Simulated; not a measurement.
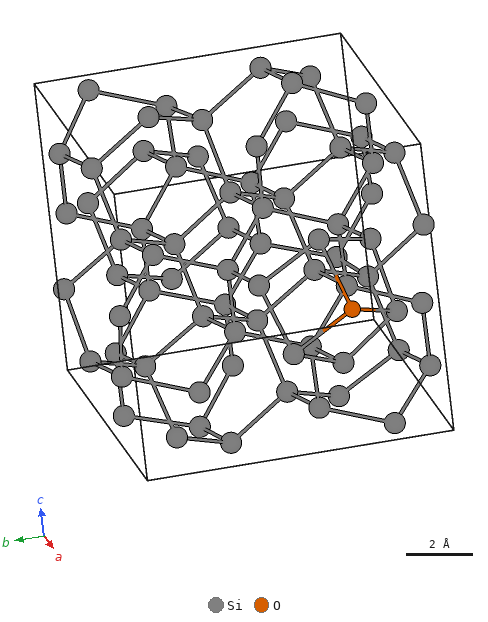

Figure 1. The input geometry (ball-and-stick view of the cell of the calculation, seen at an oblique angle).

## Si48O (charge +1): geometry relaxation (part 1 of 4)

- system: Si48O (defect cell, 49 atoms in the cell, total charge +1)
- method: DFT PBE, scalar-relativistic, plane waves, PAW, spin-polarised

The structure derives from a Materials Project entry. It belongs to a series of runs on one base structure; here: O interstitial, charge +1, atoms relaxed at the host's cell.

### Log
```
Engine: dft, x86_64-unknown-linux-gnu
Pseudopotentials: kind: paw
Pseudopotential: Si, paw, valence charge 4, recommended cutoff 420 eV (normal), Si.paw
Pseudopotential: O, paw, valence charge 6, recommended cutoff 420 eV (normal), O.paw
Functional definition: PBE
  parameter kappa = 0.804
  parameter beta = 0.06672455060314922
  exchange = pbe_x(kappa = kappa, mu = beta*pi^2/3)
  correlation = pbe_c(beta = beta)
Crystal: 49 atoms, lattice volume = 981.120 Å³
Basis set: ecut = 420 eV, 19113 PW (Γ), exchange–correlation on 144×144×144 points (8 copies of the dense FFT grid, shifted against one another)
Bands: 149, of which v1, the nominal top of the filled ones, is band 99 counted from 1 (98 counted from 0)
Symmetry: 6 space group operations
Space group: R32 (ITA 155), of the structure as read, at distance tolerance 9.9e-5 Å
Magnetic group: BNS 155.45 (UNI 1275), of the structure as read, at distance tolerance 9.9e-5 Å
k-points: 6 of 27 (time reversal used)
Non-local potential: Si, projectors of the file, l = 0: 2, l = 1: 2, l = 2: 2
Non-local potential: O, projectors of the file, l = 0: 2, l = 1: 2, l = 2: 1
PAW form: soft (Blöchl's): semilocal exchange-correlation on the pseudo side does not see the compensation charge
PAW one-centre angular grid: Si, 110 points (default); XC on 64 Gauss nodes
PAW one-centre angular grid: O, 110 points (default); XC on 64 Gauss nodes
Initial density: superposition of atomic densities (chi_scale 0.1, normalization cell, long waves kept (reshape's long-wave potential 0.63 eV rms))
Starting moments: Σ|m| = 1.001 μB on 13 of 49 sites
Initial wavefunctions: pseudopotential atomic-orbital guess
Functional: x = pbe(κ = 0.804, μ = 0.2195149727645171), c = pbe(β = 0.06672455060314922)
SCF iter   1: F=—  HF=-31105.172101 eV  |F-HF|=—  |Δ(HF+E_count)|=         —  Δρ=4.88e-2 (↑4.88e-2 ↓4.77e-2)  dr2=2.15e2  dr2_m=1.10e-2  M=0.167 μB ∫|m|=0.214 μB  β_m=0.30  ethr=3.10e-3  ⟨swp⟩=6.5  Hψ=8440  notcnv=0  defer=211
preconditioner: auto → Kerker (q_TF=auto, 2.088 Å⁻¹)  [metal: Δε(μ)=0.013 eV  Ē_g=7.947 eV  σ=0.020 eV  W_gap=0.34  n_scr=154 (ndim 8)  ℏωp=16.6 eV  f_vac=0.000  D(μ)=21.33/eV (n_scr^D=130)]
spin=Collinear: Kerker preconditioning applied to the charge; magnetization (m = ρ↑ − ρ↓) channel mixes plain (no charge-response kernel on spin).
SCF iter   2: F=—  HF=-31094.137684 eV  |F-HF|=—  |Δ(HF+E_count)|=    1.10e1  Δρ=2.79e-2 (↑2.73e-2 ↓2.79e-2)  dr2=2.83e1  dr2_m=5.34e-3  M=0.165 μB ∫|m|=0.203 μB  β_m=0.30  ethr=3.10e-3  ⟨swp⟩=3.2  Hψ=4193  notcnv=0  defer=497
preconditioner: auto → Resta (q_TF=auto, 2.088 Å⁻¹)  ε∞=5.4  [insulator: Δε(μ)=0.069 eV  Ē_g=7.892 eV  σ=0.020 eV  W_gap=0.53  n_scr=154 (ndim 8)  ℏωp=16.6 eV  f_vac=0.000  D(μ)=13.54/eV (n_scr^D=62)  ε∞_Penn≈5.4]
spin=Collinear: Resta preconditioning applied to the charge; magnetization (m = ρ↑ − ρ↓) channel mixes plain (no charge-response kernel on spin).
SCF iter   3: F=—  HF=-31089.815010 eV  |F-HF|=—  |Δ(HF+E_count)|=    4.32e0  Δρ=1.41e-2 (↑1.41e-2 ↓1.41e-2)  dr2=8.35e0  dr2_m=2.21e-3  M=0.160 μB ∫|m|=0.192 μB  β_m=0.30  ethr=3.10e-3  ⟨swp⟩=3.0  Hψ=3164  notcnv=0  defer=519
SCF iter   4: F=—  HF=-31088.909407 eV  |F-HF|=—  |Δ(HF+E_count)|=   9.06e-1  Δρ=1.41e-2 (↑1.38e-2 ↓1.41e-2)  dr2=1.10e1  dr2_m=1.45e-3  M=0.125 μB ∫|m|=0.151 μB  β_m=0.30  ethr=3.10e-3  ⟨swp⟩=3.2  Hψ=2778  notcnv=0  defer=521
SCF iter   5: F=—  HF=-31088.576696 eV  |F-HF|=—  |Δ(HF+E_count)|=   3.33e-1  Δρ=8.60e-3 (↑8.20e-3 ↓8.60e-3)  dr2=4.20e0  dr2_m=8.92e-4  M=0.180 μB ∫|m|=0.185 μB  β_m=0.30  ethr=3.10e-3  ⟨swp⟩=3.2  Hψ=3216  notcnv=0  defer=526
SCF iter   6: F=—  HF=-31088.147606 eV  |F-HF|=—  |Δ(HF+E_count)|=   4.29e-1  Δρ=2.85e-3 (↑2.77e-3 ↓2.85e-3)  dr2=5.88e-1  dr2_m=3.83e-4  M=0.131 μB ∫|m|=0.146 μB  β_m=0.30  ethr=2.13e-3  ⟨swp⟩=2.0  Hψ=2691  notcnv=0  defer=526
SCF iter   7: F=—  HF=-31088.118883 eV  |F-HF|=—  |Δ(HF+E_count)|=   2.87e-2  Δρ=7.05e-4 (↑7.05e-4 ↓6.70e-4)  dr2=1.78e-2  dr2_m=2.63e-4  M=0.132 μB ∫|m|=0.147 μB  β_m=0.30  ethr=2.99e-4  ⟨swp⟩=2.3  Hψ=2972  notcnv=0  defer=534
Mixer restart at iter 7: flushing history
spin-set hold released at iteration 7 (site moments contracting): the magnetisation degrees of freedom join the quasi-Newton model from the next iteration; the mixer history was flushed
SCF iter   8: F=—  HF=-31088.123853 eV  |F-HF|=—  |Δ(HF+E_count)|=   4.97e-3  Δρ=5.33e-4 (↑5.33e-4 ↓5.33e-4)  dr2=1.01e-2  dr2_m=1.69e-4  M=0.136 μB ∫|m|=0.148 μB  β_m=0.65  ethr=9.06e-6  ⟨swp⟩=2.0  Hψ=1457  notcnv=0  defer=536
SCF iter   9: F=—  HF=-31088.136486 eV  |F-HF|=—  |Δ(HF+E_count)|=   1.26e-2  Δρ=5.47e-4 (↑5.47e-4 ↓4.44e-4)  dr2=1.35e-2  dr2_m=3.14e-5  M=0.150 μB ∫|m|=0.161 μB  β_m=0.65  ethr=5.11e-6  ⟨swp⟩=2.0  Hψ=2632  notcnv=0  defer=536
SCF iter  10: F=—  HF=-31088.136080 eV  |F-HF|=—  |Δ(HF+E_count)|=   4.06e-4  Δρ=2.14e-4 (↑8.48e-5 ↓2.14e-4)  dr2=1.33e-3  dr2_m=5.18e-5  M=0.158 μB ∫|m|=0.170 μB  β_m=0.68  ethr=5.11e-6  ⟨swp⟩=2.1  Hψ=2440  notcnv=0  defer=536
SCF iter  11: F=—  HF=-31088.136393 eV  |F-HF|=—  |Δ(HF+E_count)|=   3.12e-4  Δρ=7.75e-5 (↑6.29e-5 ↓7.75e-5)  dr2=5.74e-5  dr2_m=3.94e-5  M=0.170 μB ∫|m|=0.184 μB  β_m=0.84  ethr=6.75e-7  ⟨swp⟩=2.0  Hψ=2204  notcnv=0  defer=536
SCF iter  12: F=—  HF=-31088.136475 eV  |F-HF|=—  |Δ(HF+E_count)|=   8.22e-5  Δρ=6.89e-5 (↑6.89e-5 ↓3.66e-5)  dr2=1.06e-5  dr2_m=2.43e-5  M=0.182 μB ∫|m|=0.198 μB  β_m=0.92  ethr=7.93e-9  ⟨swp⟩=23.2  Hψ=20779  notcnv=0
SCF iter  13: F=—  HF=-31088.136507 eV  |F-HF|=—  |Δ(HF+E_count)|=   3.24e-5  Δρ=5.89e-5 (↑1.83e-5 ↓5.89e-5)  dr2=2.01e-5  dr2_m=1.29e-5  M=0.195 μB ∫|m|=0.213 μB  β_m=0.96  ethr=5.38e-9  ⟨swp⟩=12.3  Hψ=14340  notcnv=0
SCF iter  14: F=—  HF=-31088.136533 eV  |F-HF|=—  |Δ(HF+E_count)|=   2.55e-5  Δρ=2.82e-5 (↑1.50e-5 ↓2.82e-5)  dr2=5.78e-6  dr2_m=3.90e-6  M=0.215 μB ∫|m|=0.237 μB  β_m=0.98  ethr=5.38e-9  ⟨swp⟩=9.8  Hψ=13190  notcnv=0
SCF iter  15: F=—  HF=-31088.136548 eV  |F-HF|=—  |Δ(HF+E_count)|=   1.49e-5  Δρ=1.88e-5 (↑1.41e-5 ↓1.88e-5)  dr2=7.31e-7  dr2_m=2.40e-6  M=0.236 μB ∫|m|=0.260 μB  β_m=0.81  ethr=2.93e-9  ⟨swp⟩=12.7  Hψ=14755  notcnv=0
SCF iter  16: F=—  HF=-31088.136567 eV  |F-HF|=—  |Δ(HF+E_count)|=   1.92e-5  Δρ=2.95e-5 (↑2.09e-5 ↓2.95e-5)  dr2=1.73e-6  dr2_m=5.65e-6  M=0.264 μB ∫|m|=0.289 μB  β_m=0.34  ethr=3.71e-10  ⟨swp⟩=12.8  Hψ=15160  notcnv=0  recentre
SCF iter  17: F=-31088.136573 eV  HF=-31088.136571 eV  |F-HF|=2.13e-6  |Δ(HF+E_count)|=   4.21e-6  Δρ=3.21e-5 (↑2.39e-5 ↓3.21e-5)  dr2=1.65e-6  dr2_m=6.98e-6  M=0.269 μB ∫|m|=0.295 μB  β_m=0.52  ethr=3.71e-10  ⟨swp⟩=9.1  Hψ=10239  notcnv=0
SCF iter  18: F=-31088.136627 eV  HF=-31088.136618 eV  |F-HF|=9.68e-6  |Δ(HF+E_count)|=   4.65e-5  Δρ=6.31e-5 (↑4.91e-5 ↓6.31e-5)  dr2=4.91e-6  dr2_m=2.82e-5  M=0.309 μB ∫|m|=0.335 μB  β_m=0.64  ethr=3.71e-10  ⟨swp⟩=13.3  Hψ=15327  notcnv=0
SCF iter  19: F=-31088.136629 eV  HF=-31088.136623 eV  |F-HF|=6.24e-6  |Δ(HF+E_count)|=   5.10e-6  Δρ=6.96e-5 (↑4.86e-5 ↓6.96e-5)  dr2=1.04e-5  dr2_m=3.12e-5  M=0.313 μB ∫|m|=0.338 μB  β_m=0.36  ethr=3.71e-10  ⟨swp⟩=8.6  Hψ=10095  notcnv=0
SCF iter  20: F=-31088.136633 eV  HF=-31088.136627 eV  |F-HF|=5.50e-6  |Δ(HF+E_count)|=   4.52e-6  Δρ=7.31e-5 (↑5.01e-5 ↓7.31e-5)  dr2=1.28e-5  dr2_m=3.39e-5  M=0.315 μB ∫|m|=0.341 μB  β_m=0.20  ethr=3.71e-10  ⟨swp⟩=9.1  Hψ=9744  notcnv=0
SCF iter  21: F=-31088.136685 eV  HF=-31088.136674 eV  |F-HF|=1.11e-5  |Δ(HF+E_count)|=   4.66e-5  Δρ=1.01e-4 (↑6.84e-5 ↓1.01e-4)  dr2=2.39e-5  dr2_m=6.37e-5  M=0.341 μB ∫|m|=0.366 μB  β_m=0.05  ethr=3.71e-10  ⟨swp⟩=12.2  Hψ=13385  notcnv=0
SCF iter  22: F=-31088.136876 eV  HF=-31088.136820 eV  |F-HF|=5.61e-5  |Δ(HF+E_count)|=   1.46e-4  Δρ=1.60e-4 (↑1.21e-4 ↓1.60e-4)  dr2=3.66e-5  dr2_m=1.77e-4  M=0.396 μB ∫|m|=0.422 μB  β_m=0.10  ethr=3.71e-10  ⟨swp⟩=4.0  Hψ=4132  notcnv=0
SCF iter  23: F=-31088.137479 eV  HF=-31088.137365 eV  |F-HF|=1.14e-4  |Δ(HF+E_count)|=   5.45e-4  Δρ=3.27e-4 (↑2.23e-4 ↓3.27e-4)  dr2=2.45e-4  dr2_m=6.77e-4  M=0.514 μB ∫|m|=0.540 μB  β_m=0.11  ethr=3.71e-10  ⟨swp⟩=4.0  Hψ=4799  notcnv=0
SCF iter  24: F=-31088.137525 eV  HF=-31088.137502 eV  |F-HF|=2.24e-5  |Δ(HF+E_count)|=   1.37e-4  Δρ=3.69e-4 (↑2.31e-4 ↓3.69e-4)  dr2=4.18e-4  dr2_m=8.02e-4  M=0.535 μB ∫|m|=0.561 μB  β_m=0.03  ethr=3.71e-10  ⟨swp⟩=3.5  Hψ=3629  notcnv=0
SCF iter  25: F=-31088.138605 eV  HF=-31088.138494 eV  |F-HF|=1.11e-4  |Δ(HF+E_count)|=   9.92e-4  Δρ=4.71e-4 (↑3.07e-4 ↓4.71e-4)  dr2=6.06e-4  dr2_m=1.35e-3  M=0.647 μB ∫|m|=0.676 μB  β_m=0.08  ethr=3.71e-10  ⟨swp⟩=4.5  Hψ=4807  notcnv=0
SCF iter  26: F=-31088.139247 eV  HF=-31088.140235 eV  |F-HF|=9.88e-4  |Δ(HF+E_count)|=   1.74e-3  Δρ=3.26e-4 (↑9.85e-5 ↓3.26e-4)  dr2=1.25e-3  dr2_m=3.71e-4  M=0.748 μB ∫|m|=0.789 μB  β_m=0.12  ethr=3.71e-10  ⟨swp⟩=5.5  Hψ=5474  notcnv=0
SCF iter  27: F=-31088.134070 eV  HF=-31088.139930 eV  |F-HF|=5.86e-3  |Δ(HF+E_count)|=   3.04e-4  Δρ=4.45e-4 (↑4.45e-4 ↓1.66e-4)  dr2=6.44e-3  dr2_m=2.21e-4  M=0.866 μB ∫|m|=0.921 μB  β_m=0.12  ethr=3.71e-10  ⟨swp⟩=6.2  Hψ=5724  notcnv=0  defer=5  recentre
SCF iter  28: F=-31088.136877 eV  HF=-31088.140114 eV  |F-HF|=3.24e-3  |Δ(HF+E_count)|=   1.84e-4  Δρ=3.07e-4 (↑3.07e-4 ↓1.60e-4)  dr2=3.67e-3  dr2_m=9.78e-5  M=0.834 μB ∫|m|=0.885 μB  β_m=0.07  ethr=3.71e-10  ⟨swp⟩=4.0  Hψ=4606  notcnv=0  defer=15  recentre
SCF iter  29: F=-31088.133072 eV  HF=-31088.138949 eV  |F-HF|=5.88e-3  |Δ(HF+E_count)|=   1.16e-3  Δρ=5.82e-4 (↑5.82e-4 ↓1.27e-4)  dr2=6.95e-3  dr2_m=7.53e-4  M=0.901 μB ∫|m|=0.960 μB  β_m=0.12  ethr=3.71e-10  ⟨swp⟩=5.1  Hψ=4849  notcnv=0  defer=15  recentre
SCF iter  30: F=-31088.140163 eV  HF=-31088.140061 eV  |F-HF|=1.03e-4  |Δ(HF+E_count)|=   1.11e-3  Δρ=1.51e-4 (↑1.51e-4 ↓1.12e-4)  dr2=3.29e-4  dr2_m=6.52e-5  M=0.758 μB ∫|m|=0.804 μB  β_m=0.25  ethr=3.71e-10  ⟨swp⟩=6.0  Hψ=6001  notcnv=0  defer=15
SCF iter  31: F=-31088.140255 eV  HF=-31088.140269 eV  |F-HF|=1.39e-5  |Δ(HF+E_count)|=   2.08e-4  Δρ=6.82e-5 (↑6.82e-5 ↓5.61e-5)  dr2=9.61e-5  dr2_m=7.67e-6  M=0.755 μB ∫|m|=0.805 μB  β_m=0.54  ethr=3.71e-10  ⟨swp⟩=4.0  Hψ=4405  notcnv=0  defer=34
SCF iter  32: F=-31088.140264 eV  HF=-31088.140290 eV  |F-HF|=2.63e-5  |Δ(HF+E_count)|=   2.16e-5  Δρ=2.98e-5 (↑1.63e-5 ↓2.98e-5)  dr2=3.20e-5  dr2_m=1.58e-6  M=0.751 μB ∫|m|=0.802 μB  β_m=0.64  ethr=3.71e-10  ⟨swp⟩=4.0  Hψ=3688  notcnv=0  defer=34
SCF iter  33: F=-31088.140289 eV  HF=-31088.140289 eV  |F-HF|=8.39e-8  |Δ(HF+E_count)|=   1.50e-6  Δρ=4.58e-6 (↑3.75e-6 ↓4.58e-6)  dr2=5.41e-7  dr2_m=8.22e-8  M=0.749 μB ∫|m|=0.799 μB  β_m=0.81  ethr=3.71e-10  ⟨swp⟩=12.1  Hψ=13206  notcnv=0
SCF iter  34: F=-31088.140289 eV  HF=-31088.140289 eV  |F-HF|=2.12e-8  |Δ(HF+E_count)|=   2.25e-7  Δρ=1.49e-6 (↑5.76e-7 ↓1.49e-6)  dr2=5.04e-8  dr2_m=4.64e-9  M=0.748 μB ∫|m|=0.799 μB  ethr=2.74e-10  ⟨swp⟩=8.2  Hψ=9110  notcnv=0
at 12 of the mixer's solves, the last at iteration 27, it left a direction of its history that read negative out of its fit and stepped the other way along it
SCF 1 converged in 34 iterations: F = -31088.140289 eV  dr2 = 5.04e-8
  greatest PAW one-centre occupation: 0.879 electrons in one spin orbital (limit 2), on the O atom at site 48 (counted from 0), in its partial waves of l = 0
relax step   1: F+E_penalty+E_count = -31088.14028912 eV  Δ(F+E_penalty+E_count) = +0.000e0 eV  max|allowed force component| = 1.219e-1 eV/Å  Δτ_max = 0.0000 Å  (34 SCF iters, dr2 threshold 1.56e-5 eV, accepted)
Initial density: handed on by an earlier stage of this run
Starting moments: Σ|m| = 1.001 μB on 13 of 49 sites; this step starts from the density that it was given
Initial wavefunctions: those handed on with the density
iter 1 solved again at ethr=2.59e-6 eV; its pass at ethr=3.10e-3 eV (dr2=5.10e-3 eV) is discarded
```

The PBE relaxation behind this (49 atoms in its input) needed 4.1 min of wall time on 4 threads of Intel Xeon 6975P-C (Granite Rapids), with a peak memory of 3.7 GiB. The command was `dft run input.yaml --threads 4 --pin off --max-ram 8192MiB --backend cpu --events-out ev --progress --plain --runs-dir out`. The machine was shared, so the time is rough. The program was a development build.
